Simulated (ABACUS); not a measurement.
# A series of single points on SnO

System: SnO (P4/nmm, 4 atoms in the cell).
Method: Kohn-Sham DFT of a periodic cell, PBEsol, PseudoDojo NC SR 0.4.1 PBEsol standard, no spin polarisation (ABACUS 3.10.1).

The 7 runs differ only in the geometry, by an even scaling of the cell at fixed fractional positions. The structure derives from a Materials Project entry.

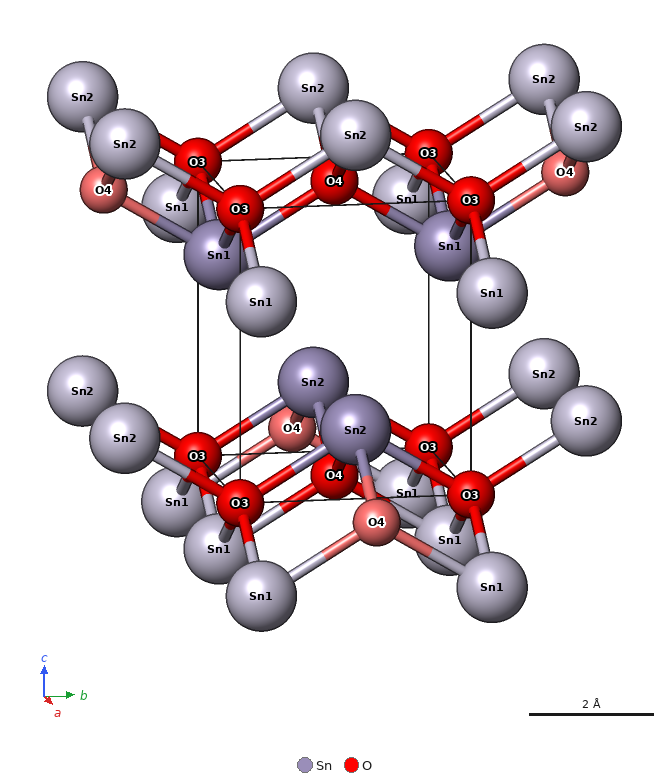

Figure 1. The structure of run 4 (ball-and-stick view of the cell of the calculation, seen slightly off an axis; neighbours outside the cell are drawn fainter; atoms are numbered from 1 in the order of the input).

## Input of run 4
```
INPUT_PARAMETERS
suffix              SnO
calculation         scf
basis_type          pw
pseudo_dir          ./
symmetry            1
dft_functional      pbesol
ecutwfc             84
pseudo_rcut         7
nspin               1
nbands              24
ks_solver           dav
smearing_method     fd
smearing_sigma      0.00367493
scf_thr             1e-08
scf_nmax            100
mixing_type         broyden
mixing_beta         0.7
cal_force           1
cal_stress          1
kpar                4
```

## File STRU of run 4
```
ATOMIC_SPECIES
Sn 118.7100 Sn.upf
O 15.9990 O.upf

LATTICE_CONSTANT
1.8897261246

LATTICE_VECTORS
3.8136952200 0.0000000000 0.0000000000
0.0000000000 3.8136952200 0.0000000000
0.0000000000 0.0000000000 4.8869133000

ATOMIC_POSITIONS
Cartesian

Sn
0.0
2
1.9068476100 0.0000000000 3.7366616531 1 1 1
0.0000000000 1.9068476100 1.1502516469 1 1 1

O
0.0
2
0.0000000000 0.0000000000 0.0000000000 1 1 1
1.9068476100 1.9068476100 0.0000000000 1 1 1
```

## File KPT of run 4
```
K_POINTS
0
Gamma
6 6 5 0 0 0
```

Command:
```bash
OMP_NUM_THREADS=1 mpirun -np 4 abacus > log
```

Lattice vectors (Å) and fractional positions of run 4:
```
   3.813695    0.000000    0.000000
   0.000000    3.813695    0.000000
   0.000000    0.000000    4.886913
Sn  0.500000  0.000000  0.764626
Sn  0.000000  0.500000  0.235374
O   0.000000  0.000000  0.000000
O   0.500000  0.500000  0.000000
```

Run 2 differs from it as follows:
```diff
-3.8136952200 0.0000000000 0.0000000000
-0.0000000000 3.8136952200 0.0000000000
-0.0000000000 0.0000000000 4.8869133000
+3.7621524798 0.0000000000 0.0000000000
+0.0000000000 3.7621524798 0.0000000000
+0.0000000000 0.0000000000 4.8208658347
-1.9068476100 0.0000000000 3.7366616531 1 1 1
-0.0000000000 1.9068476100 1.1502516469 1 1 1
+1.8810762399 0.0000000000 3.6861600346 1 1 1
+0.0000000000 1.8810762399 1.1347058001 1 1 1
-1.9068476100 1.9068476100 0.0000000000 1 1 1
+1.8810762399 1.8810762399 0.0000000000 1 1 1
```

## Results, with one run withheld

```csv
run,volume per atom (Å³),"free energy per atom, from the lowest run given (meV)",pressure (GPa),gap on the mesh (eV)
1,16.703,20.82,6.59,0.00
2,17.058,?,?,?
3,17.414,2.14,1.95,0.05
4,17.769,0.00,−0.03,0.13
5,18.125,2.03,−1.81,0.19
6,18.480,7.80,−3.41,0.26
7,18.835,16.96,−4.86,0.32
```

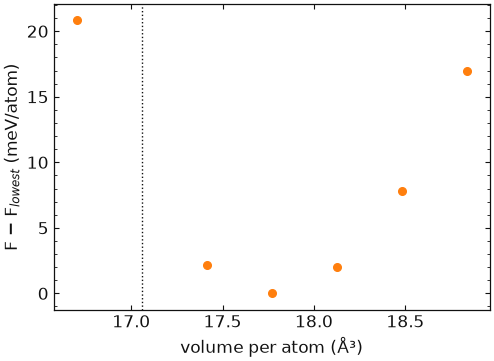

Figure 2. Free energy per atom of the runs given; the dotted line marks run 2.

What should run 2 give?

A cubic polynomial in V^(−2/3) (the Birch–Murnaghan form), fitted to the 6 runs given, misses them by under 0.01 meV per atom. With x = V^(−2/3) − 0.14633 Å⁻², it reads F = 0.15211 − 575.68 x + 5.4244e+05 x² + 3.6708e+05 x³ (meV per atom). At run 2 it gives 8.92 meV per atom, and the run itself gives 8.91. The slope of the fit gives a pressure −dF/dV of 4.17 GPa there, and the run prints 4.14 GPa. The fit has its minimum at 17.768 Å³ per atom, where V d²F/dV² gives 93.9 GPa. Cell shape and fractional positions are held, so this is the stiffness under even scaling; the relaxed bulk modulus wasn't computed and can be far lower in a crystal of layers, chains or molecules like this one. The gap on the mesh lies between 0.00 eV (run 1) and 0.32 eV (run 7); run 2 has 0.00 eV. These are gaps of this functional on this mesh, which can miss the band edges; they aren't the measured gap.

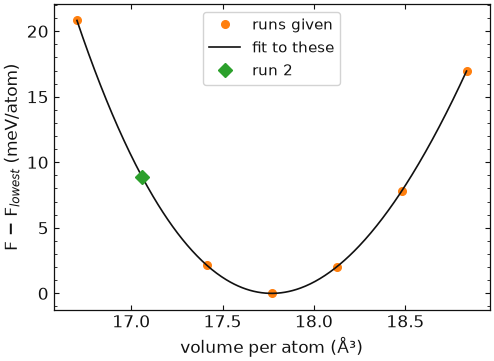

Figure 3. The fit and the withheld run.

## Some lines of the output (run 2)
```
[...]
 E_Fermi        0.7418189863         10.0929650982
 E_Fermi        0.8368966412         11.3865629572
 E_Fermi        0.7736615017         10.5262047464
 E_Fermi        0.7770841633         10.5727724459
 E_Fermi        0.7778781097         10.5835746414
 E_Fermi        0.7774941912         10.5783511624
 E_Fermi        0.7776418769         10.5803605293
 E_Fermi        0.7776558536         10.5805506923
 E_KS(sigma->0) -380.5144253180      -5177.1643555199
 E_Fermi        0.7776605405         10.5806144609
 final etot is -5177.165576 eV
 EFERMI = 10.580614461 eV
 TOTAL-PRESSURE: 41.364438 KBAR
 !FINAL_ETOT_IS -5177.1655759854356802 eV
```

Timing: 7 timed runs behind this (PBEsol equation of state; inputs of 4 atoms) took 7.6 to 8.6 s of wall time each (median 8.3 s), on 4 MPI ranks of AMD EPYC 9R45 (Zen 5). The hosts were shared with other jobs, which can slow a run.
